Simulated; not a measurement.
# Two runs on CoSi2

System: CoSi2 (I4/mmm, 3 atoms in the cell).
Method of the first run: DFT, PBEsol, all-electron LAPW, scalar-relativistic, spin-polarised.

The structure derives from an entry of the Crystallography Open Database. Text and figures count atoms from 1; the logs count them from 0 in places.

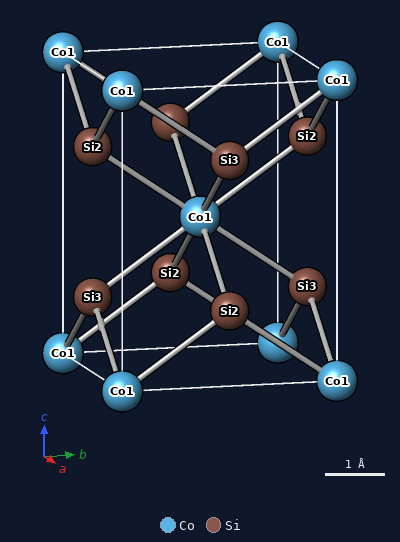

**Figure 1.** The structure (ball-and-stick view of the cell 2 times as large as that of the calculation, set on its symmetry axes, seen slightly off an axis; atoms are numbered from 1 in the order of the input). An atom can appear more than once, as a periodic image. Near neighbours in the periodic cell (some may lie outside the picture): Co has 8 Si at 2.30 Å; Si has 4 Co at 2.30 Å.

## The input, the first run
```yaml
crystal:
  lattice:
    - [0.0, 2.6825, 2.602025]
    - [2.6825, 0.0, 2.602025]
    - [2.6825, 2.6825, 0.0]
  atoms:
    - { symbol: Co, position: [0.0, 0.0, 0.0], spin: 2.0 }
    - { symbol: Si, position: [0.25, 0.25, 0.25] }
    - { symbol: Si, position: [0.75, 0.75, 0.75] }
magnetization:
  spin_polarized: true
kpoints:
  mp_grid: { grid: [11, 11, 11] }
  band_path:
    path:
      - [0.0, 0.0, 0.0]
      - [0.0, 0.5, 0.5]
      - [0.25, 0.75, 0.5]
      - [0.0, 0.5, 0.0]
      - [0.0, 0.0, 0.0]
      - [0.5, 0.5, 0.0]
      - [0.3828515251, 0.6171484749, 0.0]
      - [-0.3828515251, 0.3828515251, 0.0]
      - [0.0, 0.0, 0.0]
    npoints: 5
scf:
  occupations: { method: fermi_dirac, width: 0.05 }
hamiltonian:
  xc: pbesol
  pseudopotentials: { kind: all_electron, lapw: { basis_error: 0.001 } }
output:
  forces: true
  stress: true
  eigenvalues: true
```

Launched with:
```bash
dft run input.yaml --threads 1 --pin off --max-ram 6144MiB --backend cpu --events-out ev --progress --plain --runs-dir out
```

Hardware: 1 thread of Intel Xeon (Granite Rapids), 64 GiB of memory available, shared host.

## Output, shortened to warnings, some set-up lines, iterations and results (the first run)
```
WARN: the starting moments were not kept: the SCF closed with an absolute magnetisation of 9.3e-8 μB, where they sum to 2 μB in size (1 site). That is at most 0.1 of that sum. Measured as dr2_m measures the in/out step, that magnetisation stands 8.7e-16 eV from none, at or under the dr2_threshold of 1.0e-7 eV: it is no larger than a step whose dr2_m would equal this threshold. The system may hold …
Basis set: ecut = 305.69492043898276 eV, 459 PW (Γ), exchange–correlation at level 2
Symmetry: 16 space group operations
k-points: 126 of 1331
Initial density: superposition of atomic densities (chi_scale 0.1, normalization cell)
[...]
SCF iter   1: F=—  HF=-53643.071359 eV  |F-HF|=—  |Δ(HF+E_count)|=         —  Δρ=7.16e-2 (↑3.35e-2 ↓7.16e-2)  dr2=2.28e0  dr2_m=7.62e-1  M=0.168 μB ∫|m|=0.304 μB  β_m=0.30  …
SCF iter   2: F=—  HF=-53642.704697 eV  |F-HF|=—  |Δ(HF+E_count)|=   3.67e-1  Δρ=5.03e-2 (↑2.69e-2 ↓5.03e-2)  dr2=1.10e0  dr2_m=4.06e-1  M=0.125 μB ∫|m|=0.250 μB  β_m=0.64  …
SCF iter   3: F=—  HF=-53643.394662 eV  |F-HF|=—  |Δ(HF+E_count)|=   6.90e-1  Δρ=3.17e-2 (↑2.19e-2 ↓3.17e-2)  dr2=1.77e0  dr2_m=1.03e-2  M=0.016 μB ∫|m|=0.064 μB  β_m=0.46  …
SCF iter   4: F=—  HF=-53642.086753 eV  |F-HF|=—  |Δ(HF+E_count)|=    1.31e0  Δρ=5.10e-3 (↑5.10e-3 ↓4.83e-3)  dr2=5.82e-2  dr2_m=1.47e-4  M=-0.000 μB ∫|m|=0.035 μB  β_m=0.73  …
SCF iter   5: F=—  HF=-53642.094661 eV  |F-HF|=—  |Δ(HF+E_count)|=         —  Δρ=2.78e-3 (↑2.78e-3 ↓2.62e-3)  dr2=1.93e-2  dr2_m=2.68e-5  M=-0.001 μB ∫|m|=0.010 μB  β_m=0.87  …
SCF iter   6: F=—  HF=-53642.093070 eV  |F-HF|=—  |Δ(HF+E_count)|=   1.59e-3  Δρ=1.16e-3 (↑1.16e-3 ↓1.08e-3)  dr2=3.76e-3  dr2_m=1.22e-6  M=-0.001 μB ∫|m|=0.003 μB  β_m=0.93  …
SCF iter   7: F=—  HF=-53642.092374 eV  |F-HF|=—  |Δ(HF+E_count)|=   6.96e-4  Δρ=3.39e-4 (↑3.39e-4 ↓2.68e-4)  dr2=2.42e-4  dr2_m=1.16e-6  M=-0.000 μB ∫|m|=0.001 μB  β_m=0.94  …
SCF iter   8: F=—  HF=-53642.092351 eV  |F-HF|=—  |Δ(HF+E_count)|=   2.28e-5  Δρ=7.92e-5 (↑7.01e-5 ↓7.92e-5)  dr2=1.22e-5  dr2_m=2.15e-8  M=0.000 μB ∫|m|=0.000 μB  β_m=0.93  …
SCF iter   9: F=—  HF=-53642.092352 eV  |F-HF|=—  |Δ(HF+E_count)|=   6.67e-7  Δρ=3.25e-5 (↑3.25e-5 ↓2.52e-5)  dr2=1.95e-6  dr2_m=8.07e-9  M=0.000 μB ∫|m|=0.000 μB  β_m=0.97  …
SCF iter  10: F=—  HF=-53642.092351 eV  |F-HF|=—  |Δ(HF+E_count)|=   3.48e-7  Δρ=4.15e-6 (↑4.15e-6 ↓2.94e-6)  dr2=2.18e-8  dr2_m=4.37e-10  M=-0.000 μB ∫|m|=0.000 μB  β_m=0.98 …
SCF iter  11: F=—  HF=-53642.092351 eV  |F-HF|=—  |Δ(HF+E_count)|=   4.35e-9  Δρ=7.60e-7 (↑7.60e-7 ↓7.53e-7)  dr2=4.90e-10  dr2_m=2.01e-11  M=-0.000 μB ∫|m|=0.000 μB  …
SCF iter  12: F=—  HF=-53642.092351 eV  |F-HF|=—  |Δ(HF+E_count)|=  2.26e-10  Δρ=1.82e-7 (↑1.72e-7 ↓1.82e-7)  dr2=3.00e-11  dr2_m=5.68e-13  M=-0.000 μB ∫|m|=0.000 μB  …
SCF iter  13: F=-53642.092351 eV  HF=-53642.092351 eV  |F-HF|=2.33e-10  |Δ(HF+E_count)|=  7.28e-12  Δρ=1.61e-7 (↑1.58e-7 ↓1.61e-7)  dr2=5.72e-11  dr2_m=2.01e-15  M=-0.000 μB …
SCF 1 converged in 13 iterations: F = -53642.092351 eV  dr2 = 5.72e-11
WARN: the starting moments were not kept: the SCF closed with an absolute magnetisation of 9.3e-8 μB, where they sum to 2 μB in size (1 site). That is at most 0.1 of that sum. Measured as dr2_m measures the in/out step, that magnetisation stands 8.7e-16 eV from none, at or under the dr2_threshold …
NSCF: frozen V_eff on 41 k-points
SCF converged after 13 iterations
Magnetization: -0.0000 μB (20.5000 up, 20.5000 down)
Absolute magnetization: 0.0000 μB (∫|ρ↑−ρ↓|)
Spin contamination: 0.0000 ħ² per cell (⟨S²⟩ above its minimum at these occupations)
Per-site moments (μB) at R_I (Å): [(-5.15034663806091e-8, 1.2489665244697123), (3.4178384566985187e-9, 1.0511501013747193), (3.4178384566985187e-9, 1.0511501013747193)]
Free energy (F): -53642.092351 eV
Harris-Foulkes:  -53642.092351 eV  (|F-HF|=2.33e-10)
Internal energy: -53642.084088 eV  (E = F + TS)
E sigma→0 (E₀):  -53642.088220 eV
Entropy (-TS):   -0.008264 eV (-2.755 meV/atom)
Fermi energy:    14.621248 eV
--- Per-component energies (eV) ---
  E_band       = -1622.474249
  E_kinetic    = 54241.505113
  E_xc         = -2702.174726
  E_electrostatic = -105181.414474  (all electrons and nuclei)
  E_smearing   = -0.008264  (= −TS)
  E_closure    = 0.000000  (closes the sum)
[...]
```

For the second run the input was changed thus:
```diff
-    - [0.0, 2.6825, 2.602025]
-    - [2.6825, 0.0, 2.602025]
+    - [0.0, 2.6825, 2.73615]
+    - [2.6825, 0.0, 2.73615]
-      - [0.3828515251, 0.6171484749, 0.0]
-      - [-0.3828515251, 0.3828515251, 0.0]
+      - [0.3701460977, 0.6298539023, 0.0]
+      - [-0.3701460977, 0.3701460977, 0.0]
```

How does the second run compare with the first run?

With the same functional and potentials, the second run lies 16.0 meV per atom higher. The pressure goes from 0.22 to −8.57 GPa. The volume per atom goes from 12.48 to 13.13 Å³. The number of SCF iterations is the same.

## Output, shortened to warnings, some set-up lines, iterations and results (the second run)
```
WARN: the starting moments were not kept: the SCF closed with an absolute magnetisation of 2.1e-7 μB, where they sum to 2 μB in size (1 site). That is at most 0.1 of that sum. Measured as dr2_m measures the in/out step, that magnetisation stands 1.8e-15 eV from none, at or under the dr2_threshold of 1.0e-7 eV: it is no larger than a step whose dr2_m would equal this threshold. The system may hold …
Basis set: ecut = 293.04983740453946 eV, 459 PW (Γ), exchange–correlation at level 2
Symmetry: 16 space group operations
k-points: 126 of 1331
Initial density: superposition of atomic densities (chi_scale 0.1, normalization cell)
[...]
SCF iter   1: F=—  HF=-53642.967797 eV  |F-HF|=—  |Δ(HF+E_count)|=         —  Δρ=6.79e-2 (↑3.13e-2 ↓6.79e-2)  dr2=2.25e0  dr2_m=7.11e-1  M=0.182 μB ∫|m|=0.326 μB  β_m=0.30  …
SCF iter   2: F=—  HF=-53642.635353 eV  |F-HF|=—  |Δ(HF+E_count)|=   3.32e-1  Δρ=4.74e-2 (↑2.54e-2 ↓4.74e-2)  dr2=1.04e0  dr2_m=3.81e-1  M=0.136 μB ∫|m|=0.268 μB  β_m=0.63  …
SCF iter   3: F=—  HF=-53643.470692 eV  |F-HF|=—  |Δ(HF+E_count)|=   8.35e-1  Δρ=3.22e-2 (↑2.17e-2 ↓3.22e-2)  dr2=1.93e0  dr2_m=1.24e-2  M=0.021 μB ∫|m|=0.073 μB  β_m=0.46  …
SCF iter   4: F=—  HF=-53642.034479 eV  |F-HF|=—  |Δ(HF+E_count)|=    1.44e0  Δρ=4.78e-3 (↑4.78e-3 ↓4.52e-3)  dr2=5.34e-2  dr2_m=1.47e-4  M=0.001 μB ∫|m|=0.039 μB  β_m=0.73  …
SCF iter   5: F=—  HF=-53642.046008 eV  |F-HF|=—  |Δ(HF+E_count)|=         —  Δρ=2.63e-3 (↑2.63e-3 ↓2.47e-3)  dr2=1.85e-2  dr2_m=2.68e-5  M=-0.001 μB ∫|m|=0.012 μB  β_m=0.86  …
SCF iter   6: F=—  HF=-53642.044959 eV  |F-HF|=—  |Δ(HF+E_count)|=   1.05e-3  Δρ=1.19e-3 (↑1.19e-3 ↓1.09e-3)  dr2=4.23e-3  dr2_m=1.82e-6  M=-0.000 μB ∫|m|=0.002 μB  β_m=0.93  …
SCF iter   7: F=—  HF=-53642.044237 eV  |F-HF|=—  |Δ(HF+E_count)|=   7.21e-4  Δρ=3.36e-4 (↑3.36e-4 ↓2.88e-4)  dr2=2.89e-4  dr2_m=5.49e-7  M=-0.000 μB ∫|m|=0.001 μB  β_m=0.93  …
SCF iter   8: F=—  HF=-53642.044202 eV  |F-HF|=—  |Δ(HF+E_count)|=   3.53e-5  Δρ=8.84e-5 (↑7.87e-5 ↓8.84e-5)  dr2=1.67e-5  dr2_m=2.53e-8  M=-0.000 μB ∫|m|=0.000 μB  β_m=0.94  …
SCF iter   9: F=—  HF=-53642.044205 eV  |F-HF|=—  |Δ(HF+E_count)|=   2.37e-6  Δρ=3.18e-5 (↑3.18e-5 ↓2.94e-5)  dr2=2.42e-6  dr2_m=1.02e-9  M=0.000 μB ∫|m|=0.000 μB  β_m=0.97  …
SCF iter  10: F=—  HF=-53642.044204 eV  |F-HF|=—  |Δ(HF+E_count)|=   4.56e-7  Δρ=4.93e-6 (↑4.93e-6 ↓3.51e-6)  dr2=3.26e-8  dr2_m=7.46e-10  M=0.000 μB ∫|m|=0.000 μB  β_m=0.99  …
SCF iter  11: F=—  HF=-53642.044204 eV  |F-HF|=—  |Δ(HF+E_count)|=   1.18e-8  Δρ=8.23e-7 (↑8.23e-7 ↓7.62e-7)  dr2=5.80e-10  dr2_m=3.13e-11  M=-0.000 μB ∫|m|=0.000 μB  …
SCF iter  12: F=—  HF=-53642.044204 eV  |F-HF|=—  |Δ(HF+E_count)|=  1.53e-10  Δρ=1.56e-7 (↑1.52e-7 ↓1.56e-7)  dr2=2.43e-11  dr2_m=4.25e-13  M=-0.000 μB ∫|m|=0.000 μB  …
SCF iter  13: F=-53642.044204 eV  HF=-53642.044204 eV  |F-HF|=3.64e-11  |Δ(HF+E_count)|=    0.00e0  Δρ=8.89e-8 (↑8.58e-8 ↓8.89e-8)  dr2=1.47e-11  dr2_m=2.13e-14  M=-0.000 μB …
SCF 1 converged in 13 iterations: F = -53642.044204 eV  dr2 = 1.47e-11
WARN: the starting moments were not kept: the SCF closed with an absolute magnetisation of 2.1e-7 μB, where they sum to 2 μB in size (1 site). That is at most 0.1 of that sum. Measured as dr2_m measures the in/out step, that magnetisation stands 1.8e-15 eV from none, at or under the dr2_threshold …
NSCF: frozen V_eff on 41 k-points
SCF converged after 13 iterations
Magnetization: -0.0000 μB (20.5000 up, 20.5000 down)
Absolute magnetization: 0.0000 μB (∫|ρ↑−ρ↓|)
Spin contamination: 0.0000 ħ² per cell (⟨S²⟩ above its minimum at these occupations)
Per-site moments (μB) at R_I (Å): [(-1.3181299607367691e-8, 1.271705851459444), (-2.173303048635944e-8, 1.0669972437666764), (-2.173303048635944e-8, 1.0669972437666764)]
Free energy (F): -53642.044204 eV
Harris-Foulkes:  -53642.044204 eV  (|F-HF|=3.64e-11)
Internal energy: -53642.035510 eV  (E = F + TS)
E sigma→0 (E₀):  -53642.039857 eV
Entropy (-TS):   -0.008694 eV (-2.898 meV/atom)
Fermi energy:    13.745430 eV
--- Per-component energies (eV) ---
  E_band       = -1656.791888
  E_kinetic    = 54235.082380
  E_xc         = -2700.410578
  E_electrostatic = -105176.707312  (all electrons and nuclei)
  E_smearing   = -0.008694  (= −TS)
  E_closure    = 0.000000  (closes the sum)
[...]
```

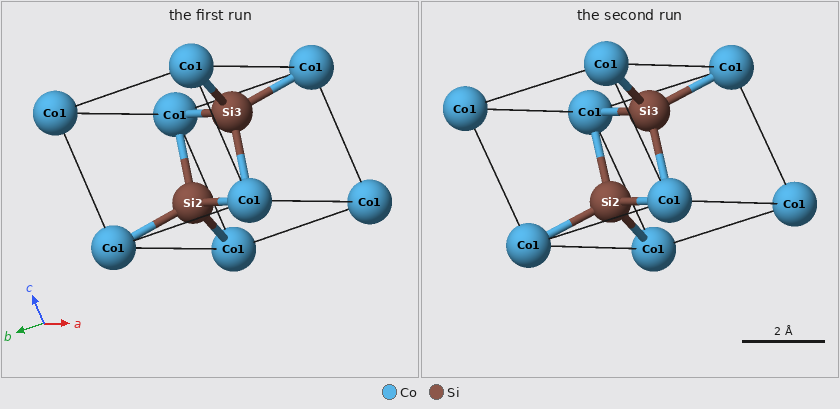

**Figure 2.** The two input geometries at one scale (ball-and-stick view of the reduced cell, seen at an oblique angle). No atom moves by more than 0.005 Å relative to the cell. The drawn cell changes as follows: a = b = c 3.737 → 3.832 Å (+2.5 %), α 91.7° → 88.9°, β 119.0° → 120.7°, γ 119.0° → 120.7°; the volume changes by +5.2 %. Among the contacts that change: Co1–Si2 2.300 → 2.339 Å.

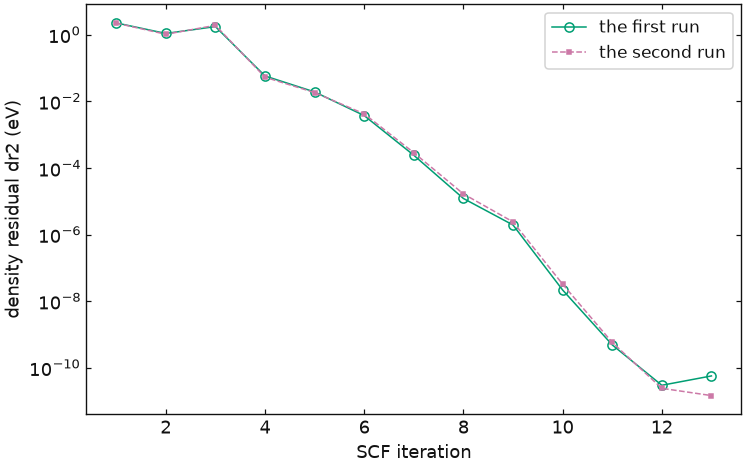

**Figure 3.** Convergence of the two runs: density residual dr2 against the SCF iteration. The first run takes 13 iterations in all, and the second run takes 13.

## The two runs side by side

| quantity | the first run | the second run |
| --- | --- | --- |
| outcome | converged | converged |
| free energy per atom (eV) | −17880.6975 | −17880.6814 |
| energy per atom, smearing taken to zero (eV) | −17880.6961 | −17880.6800 |
| net moment of the cell (μB) | 0.00 | 0.00 |
| absolute moment of the cell (μB) | 0.00 | 0.00 |
| pressure (GPa) | 0.22 | −8.57 |
| volume per atom (Å³) | 12.48 | 13.13 |
| largest force (eV/Å) | 0.000 | 0.000 |
| SCF iterations | 13 | 13 |
| irreducible k-points | 126 | 126 |
| plane waves at Γ | 459 | 459 |
| wall time (shared host) | 55 s | 52 s |

For both runs: Warnings: starting moments were lost or changed. For the second run: The cell is under a tension of 8.6 GPa at this level, so it is not at its volume of zero pressure.
